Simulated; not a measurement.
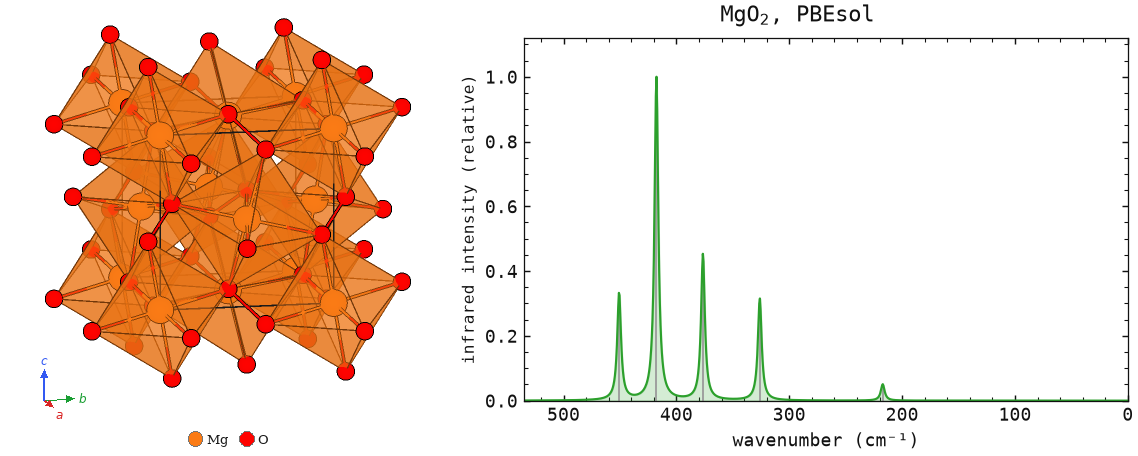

The figure shows the infrared spectrum of the zone-centre phonons for MgO₂, space group Pa-3 (No. 205). Lines are broadened by Lorentzians of 4 cm⁻¹ full width; the spectrum is scaled to its strongest line. These are zero-field (TO) frequencies; inactive modes don't show. The conventional cell is drawn beside the plot.

Starting cell:
```yaml
crystal:
  lattice:
    - [4.84100, 0.00000, 0.00000]
    - [0.00000, 4.84100, 0.00000]
    - [0.00000, 0.00000, 4.84100]
  atoms:
    - { symbol: Mg, position: [0.00000, 0.50000, 0.50000] }
    - { symbol: Mg, position: [0.50000, 0.50000, 0.00000] }
    - { symbol: Mg, position: [0.50000, 0.00000, 0.50000] }
    - { symbol: Mg, position: [0.00000, 0.00000, 0.00000] }
    - { symbol: O, position: [0.41163, 0.08837, 0.91163] }
    - { symbol: O, position: [0.08837, 0.91163, 0.41163] }
    - { symbol: O, position: [0.91163, 0.41163, 0.08837] }
    - { symbol: O, position: [0.58837, 0.58837, 0.58837] }
    - { symbol: O, position: [0.41163, 0.41163, 0.41163] }
    - { symbol: O, position: [0.08837, 0.58837, 0.91163] }
    - { symbol: O, position: [0.91163, 0.08837, 0.58837] }
    - { symbol: O, position: [0.58837, 0.91163, 0.08837] }
```

Computed with an electronic-structure code: perturbation theory at the zone centre of a relaxed insulator, optical modes (intensities summed over a level), dielectric tensors and Born charges, a negative frequency is imaginary, spin-unpolarised plane waves. Level: PBEsol.

| setting | value |
| --- | --- |
| periodic directions | 3 |
| potentials | PAW |
| wave cutoff | 420 eV |
| k mesh | 4×4×4 |

Q: Which are the strongest infrared lines?

A: The strongest infrared line is at 417.7 cm⁻¹, followed by 376.5 (45 % of it), 450.8 (33 % of it) and 326.1 (32 % of it).

Note: empty bands loosely converged; reference bands not vouched for.

The computed values:

```tsv
frequency (cm⁻¹)	degeneracy	infrared ((debye/Å)²/amu)
216.1	2	0
217.2	3	1.98
230.2	1	0
326.1	3	12.4
362.2	1	0
376.5	3	17.7
401.2	3	0
417.7	3	39.1
425.7	2	0
432.4	2	0
450.8	3	13
455.3	3	0
893.4	3	0
903.7	1	0
```

The PBEsol phonon run behind this took 15 s of wall time on one NVIDIA H100 GPU, with 2 threads of AMD EPYC 7R13 (Zen 3). The host was shared, so the time is rough. The program was a development build.
